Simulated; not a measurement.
# SmMn2Ge2 (I4/mmm): band structure with LDA

Aim: the band structure of SmMn2Ge2 with LDA.

All numbers are computed with an electronic-structure code; they aren't measurements. Logs are shortened: lines on timing, memory, paths and dates and some standing lists are left out, and cuts for length are marked.

## (1) The crystal as given

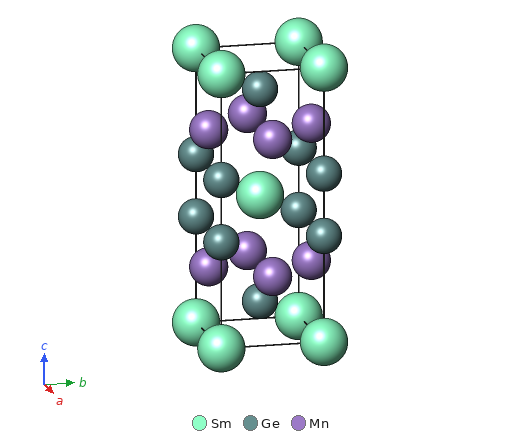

The structure, seen slightly off an axis (samarium green, germanium teal, manganese light purple).

The cell is a database's computed one.

## (2) Band structure, LDA, collinear spin, ferromagnetic start

Contents of input.yaml:

```yaml
crystal:
  lattice:
    - [-2.0669526445, 2.0669526445, 5.5406980549]
    - [2.0669526445, -2.0669526445, 5.5406980549]
    - [2.0669526445, 2.0669526445, -5.5406980549]
  atoms:
    - { symbol: Sm, position: [0.0, 0.0, 0.0], spin: 5.0 }
    - { symbol: Ge, position: [0.38647877, 0.38647877, 0.0] }
    - { symbol: Ge, position: [0.61352123, 0.61352123, 0.0] }
    - { symbol: Mn, position: [0.25, 0.75, 0.5], spin: 4.0 }
    - { symbol: Mn, position: [0.75, 0.25, 0.5], spin: 4.0 }
hamiltonian:
  xc: lda
  pseudopotentials: { kind: paw }
magnetization:
  spin_polarized: true
kpoints:
  mp_grid: { grid: [9, 9, 9] }
  band_path:
    path:
      - [[0.0, 0.0, 0.0], [-0.5, 0.5, 0.0], [-0.5, 0.5, -0.0695828304], [-0.2847914152, 0.2847914152, -0.2847914152], [0.0, 0.0, 0.0], [0.5, 0.5, -0.5], [0.2847914152, 0.7152085848, -0.7152085848], [0.0, 0.5, -0.5], [-0.25, 0.75, -0.25], [0.0695828304, 0.9304171696, -0.5], [0.5, 0.5, -0.5]]
      - [[-0.5, 0.5, 0.0], [-0.25, 0.75, -0.25]]
    npoints: 14
scf:
  occupations: { method: fermi_dirac, width: 0.05 }
  n_extra_bands: 12
output:
  forces: true
  stress: true
  eigenvalues: true
  fatbands: true
```

Potentials or basis: built-in PAW.

Run with:

```
> dft run input.yaml --threads 2 --pin off --max-ram 5632MiB --backend cpu --events-out ev --progress --plain --runs-dir out
```

Output:

```text
Warning: the band count 49 (scf.n_extra_bands) hosts the net moment |M| = 13.0000 μB (N_el = 74) but caps the reachable moment at 2·n_bands − N_el = 24.0000 μB, below the 53 bands that the automatic rule leaves for it — a moment growing past the seed, or the majority channel's smearing tail, pins there with fewer empty majority states than that count leaves; raise or omit scf.n_extra_bands unless the cap is intended
Warning: where an SCF of this run starts from atoms to list the orders of its open shells, Sm (site 0, from 0) starts with 5.22 μB on its 4f shell, in the place of the 5.00 μB that the deck gives it: an open f shell starts with all that it can hold by Hund's first rule. To start from spheres of the given moment, type scf.initial_density.shell_occupations: []
Warning: RAYON_NUM_THREADS=2 ignored (pool sized by the plan → 2); use --threads N
basis.fft_grid_basis auto: the FFT boxes are laid along the combinations [[1, 0, 1], [0, 1, 1], [0, 0, 1]] of the cell's own vectors, 4.134, 4.134 and 6.264 Å long. The dense box has 30×30×45 points. Along the cell's own vectors, as sized, it would have 45×45×45, 2.25 times as many. Of the 16 symmetry operations that the crystal satisfies within crystal.symmetry.tolerance (time reversal apart; of a slab, those that keep its plane) the dense box along the cell's own vectors carries 16, and the one as laid loses 12 of those. basis.fft_grid_basis: typed keeps the cell's own vectors: state it where this run's energies or levels are differenced outside the engine with another run's, or held beside a run that keeps those vectors.
Sm: projections on atomic orbitals take those of the free atom [Kr 4d10] 4f6 5s2 5p6 5d0 6s2, of charge +0.00 (hamiltonian.pseudopotentials.projection_atoms); the dataset's partial waves leave at most 1.0e-3 of an orbital's norm unspanned inside its sphere
scf.n_extra_bands = 12 over 37 filled bands (N_el = 74.0): the run solves 49 bands
Engine: dft, aarch64-unknown-linux-gnu
Pseudopotentials: kind: paw
Pseudopotential: Sm, paw, valence charge 16, recommended cutoff 420 eV (normal), Sm.paw
Pseudopotential: Ge, paw, valence charge 14, recommended cutoff 420 eV (normal), Ge.paw
Pseudopotential: Mn, paw, valence charge 15, recommended cutoff 420 eV (normal), Mn.paw
Functional definition: SPW92
  exchange = slater_x
  correlation = pw_c
Crystal: 5 atoms, lattice volume = 94.686 Å³
Basis set: ecut = 420 eV, 1823 PW (Γ), FFT grids on a1+a3, a2+a3, a3
Bands: 49, of which v1, the nominal top of the filled ones, is band 37 counted from 1 (36 counted from 0)
Symmetry: 16 space group operations
Space group: I4/mmm (ITA 139), of the structure as read, at distance tolerance 4.6e-5 Å
Magnetic group: BNS 139.531 (UNI 1191), of the structure as read, at distance tolerance 4.6e-5 Å
k-points: 75 of 729
Non-local potential: Sm, projectors of the file, l = 0: 3, l = 1: 2, l = 2: 2, l = 3: 3
Non-local potential: Ge, projectors of the file, l = 0: 2, l = 1: 2, l = 2: 3, l = 3: 1
Non-local potential: Mn, projectors of the file, l = 0: 3, l = 1: 2, l = 2: 3, l = 3: 1
[... 76 lines left out ...]
Per-site moments (μB) at R_I (Å): [(5.618192301230407, 1.3127020586689346), (0.07348203559484091, 1.0378283161139117), (0.07348203559484094, 1.0378283161139117), (-2.4396376550051677, 1.0564810584461466), (-2.4396376550051677, 1.0564810584461466)]
Free energy (F): -24163.478199 eV
Harris-Foulkes:  -24163.478199 eV  (|F-HF|=8.66e-10)
Internal energy: -24163.360399 eV  (E = F + TS)
E sigma→0 (E₀):  -24163.419299 eV
Entropy (-TS):   -0.117800 eV (-23.560 meV/atom)
Fermi energy:    12.482819 eV
--- Per-component energies (eV) ---
  E_band       = -701.638704
  E_kinetic    = 1168.043161
  E_local      = -10034.138721  (includes V_loc(G=0)·N_el)
  E_nonlocal   = 1741.778787
  E_hartree    = 4245.201149
  E_xc         = -550.556495
  E_vxc        = -612.379669  (∫ρ·V_xc dr)
  E_paw        = -12400.137766  (= ΣΔE_a)
  E_vpaw       = -1455.345574  (= ΣTr[D̂ρ^β])
  E_aug_tail   = 0.000531  (compensation charges beyond the density's cutoff)
  E_ewald      = -8339.125708
  E_core_change = 5.574664  (= ΣΔE_core)
  E_smearing   = -0.117800  (= −TS)
  E_closure    = 0.000000  (closes the sum)
  Σ components = -24163.478199   (vs F -24163.478199, Δ=0.00e0)
--- Forces (eV/Å), atoms counted from 1 ---
  atom   1  Sm     0.00000000    -0.00000000     0.00000000
  atom   2  Ge     0.00000000    -0.00000000    -1.66095917
  atom   3  Ge    -0.00000000     0.00000000     1.66095917
  atom   4  Mn    -0.00000000     0.00000000    -0.00000000
  atom   5  Mn     0.00000000     0.00000000     0.00000000
  max |Σ_I F_I| component: 2.87e-18 eV/Å
--- Stress (GPa, compression-positive) ---
      -15.101161       0.000000      -0.000000
        0.000000     -15.101161       0.000000
       -0.000000       0.000000     -12.064507
  P = ⅓ Tr σ = -14.0889 GPa (-140.889 kbar)
--- Band table (eV; the first three rows and the last of 150) ---
  k-point 0 ↑: bands = ["-64.4084", "-64.3945", "-33.6273", "-33.6273", "-33.5641", "-33.5520", "-33.5520", "-33.5474", "-27.1414", "-11.7625", "-11.6940", "-11.6940", "-11.6217", "-11.6165", "-11.6162", "-11.6162", "-11.6138", "-11.6048", "-11.5684", "-6.6943", "-6.6943", "-6.6897", "1.8823", "5.2704", "7.5310", "10.6295", "10.6295", "11.3145", "11.6143", "11.6812", "11.6812", "12.0762", "12.2106", "12.2106", "12.3797", "12.3842", "12.4665", "12.4870", "12.4870", "12.7147", "13.2906", "13.5004", "13.5004", "14.1735", "14.4504", "15.2909", "15.2909", "15.8593", "16.0221"]
  k-point 1 ↑: bands = ["-64.4076", "-64.3954", "-33.6284", "-33.6178", "-33.5631", "-33.5620", "-33.5512", "-33.5483", "-27.1397", "-11.7623", "-11.6942", "-11.6937", "-11.6211", "-11.6174", "-11.6165", "-11.6161", "-11.6130", "-11.6052", "-11.5678", "-6.7227", "-6.7129", "-6.6840", "2.0760", "5.2432", "7.7205", "10.0728", "10.5364", "11.0005", "11.3680", "11.6995", "11.7907", "12.1781", "12.2181", "12.2414", "12.3325", "12.3837", "12.4509", "12.4825", "12.8171", "12.8535", "13.2624", "13.3584", "13.5538", "14.0520", "14.1860", "14.4739", "15.6314", "16.1347", "16.6705"]
  k-point 2 ↑: bands = ["-64.4055", "-64.3974", "-33.6312", "-33.5934", "-33.5871", "-33.5605", "-33.5508", "-33.5491", "-27.1356", "-11.7618", "-11.6948", "-11.6940", "-11.6196", "-11.6187", "-11.6173", "-11.6159", "-11.6111", "-11.6064", "-11.5663", "-6.7828", "-6.7601", "-6.6691", "2.5196", "5.2187", "8.0301", "9.4246", "10.0074", "10.4060", "11.4355", "11.8183", "11.8873", "12.1302", "12.2354", "12.2849", "12.3036", "12.3852", "12.4134", "12.6890", "12.7855", "13.0518", "13.0950", "13.2276", "13.5153", "13.7290", "13.8053", "14.5999", "16.4474", "16.4867", "16.5779"]
  k-point 74 ↓: bands = ["-66.9940", "-66.9822", "-36.1475", "-36.1340", "-36.1008", "-36.1007", "-36.0381", "-36.0380", "-24.7146", "-11.7469", "-11.6786", "-11.6785", "-11.6042", "-11.6004", "-11.6003", "-11.5919", "-11.5914", "-11.5825", "-11.5508", "-4.8745", "-4.8712", "-4.8290", "2.6940", "3.7767", "8.5852", "9.5566", "9.6482", "10.0106", "10.1087", "10.2850", "10.6215", "10.9288", "11.6123", "11.6548", "11.9799", "12.4704", "12.6648", "13.9602", "14.0485", "14.9924", "15.3809", "15.6028", "15.7843", "15.9041", "15.9150", "16.1055", "16.1384", "16.2677", "16.5249"]
```

bands.tsv:

```text
[... 178 lines left out ...]
```

Run time: 3 min. Hardware: 2 threads of Arm Neoverse V1, shared host; peak memory 0.9 GiB.

What came out:

- Free energy: -24163.4782 eV
- Pressure: -14.1 GPa
- Band gap on the k mesh: none (metal or under the smearing width)
- Net moment: 1.03 μB per cell
- Absolute moment: 11.28 μB per cell
- Site moments: Sm +5.62; Ge +0.07; Mn -2.44 μB

Stress tensor (GPa, compression positive):
```
-15.10   0.00   0.00
  0.00 -15.10   0.00
  0.00   0.00 -12.06
```

Levels at the corners of the path, in eV from the Fermi level:
Spin up:
```tsv
point	band 35	band 36	band 37	band 38	band 39	band 40	band 41	band 42
Γ	-0.10	-0.10	-0.02	0.00	0.00	0.23	0.81	1.02
X	-0.20	-0.15	-0.14	-0.08	-0.07	-0.01	0.81	0.97
Y	-0.21	-0.14	-0.14	-0.08	-0.06	-0.01	0.84	1.02
S	-0.15	-0.09	-0.08	0.00	0.02	0.46	0.62	0.83
Γ	-0.10	-0.10	-0.02	0.00	0.00	0.23	0.81	1.02
Z	-0.23	-0.23	-0.06	0.05	0.11	0.11	1.42	1.42
S1	-0.15	-0.09	-0.08	0.00	0.02	0.46	0.62	0.83
N	-0.10	-0.09	-0.09	0.03	0.35	0.42	0.55	0.67
P	-0.21	-0.14	-0.09	-0.09	-0.09	-0.01	0.89	0.89
Y1	-0.21	-0.14	-0.14	-0.08	-0.06	-0.01	0.84	1.02
Z	-0.23	-0.23	-0.06	0.05	0.11	0.11	1.42	1.42
X	-0.20	-0.15	-0.14	-0.08	-0.07	-0.01	0.81	0.97
P	-0.21	-0.14	-0.09	-0.09	-0.09	-0.01	0.89	0.89
```
Spin down:
```
point  band 33  band 34  band 35  band 36  band 37  band 38  band 39  band 40  band 41  band 42
    Γ    -1.37    -0.82    -0.33    -0.33    -0.03     0.43     1.59     1.59     3.24     3.37
    X    -1.70    -1.10    -1.05    -1.05    -1.00     0.24     0.37     1.91     3.19     3.37
    Y    -1.72    -1.29    -1.06    -0.88    -0.72     0.24     0.38     1.94     3.18     3.34
    S    -1.44    -1.40    -1.39    -0.14    -0.09     0.17     2.34     2.56     2.99     3.19
    Γ    -1.37    -0.82    -0.33    -0.33    -0.03     0.43     1.59     1.59     3.24     3.37
    Z    -0.82    -0.39    -0.23    -0.23    -0.03     1.22     1.70     2.90     2.90     3.18
   S1    -1.44    -1.40    -1.39    -0.14    -0.09     0.17     2.34     2.56     2.99     3.19
    N    -1.58    -1.47    -1.46    -1.02     0.15     1.02     1.39     2.39     3.23     3.40
    P    -1.59    -1.05    -1.05    -1.05    -1.05     0.32     0.32     1.52     3.30     3.30
   Y1    -1.72    -1.29    -1.06    -0.88    -0.72     0.24     0.38     1.94     3.18     3.34
    Z    -0.82    -0.39    -0.23    -0.23    -0.03     1.22     1.70     2.90     2.90     3.18
    X    -1.70    -1.10    -1.05    -1.05    -1.00     0.24     0.37     1.91     3.19     3.37
    P    -1.59    -1.05    -1.05    -1.05    -1.05     0.32     0.32     1.52     3.30     3.30
```

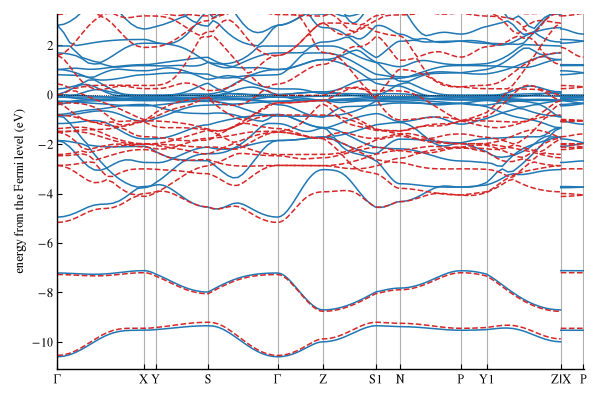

Bands along the path; spin up solid blue, spin down dashed red. Deeper bands lie below the picture.

Caveat: the magnetic or orbital state may not be the lowest; spin-orbit coupling is left out, which moves the levels of the heavy elements; without U or exact exchange the open f shell lies at the Fermi level, which spoils levels, moments and volumes; the starting moments weren't kept. The state reached can hang on the start; a lower one may exist.
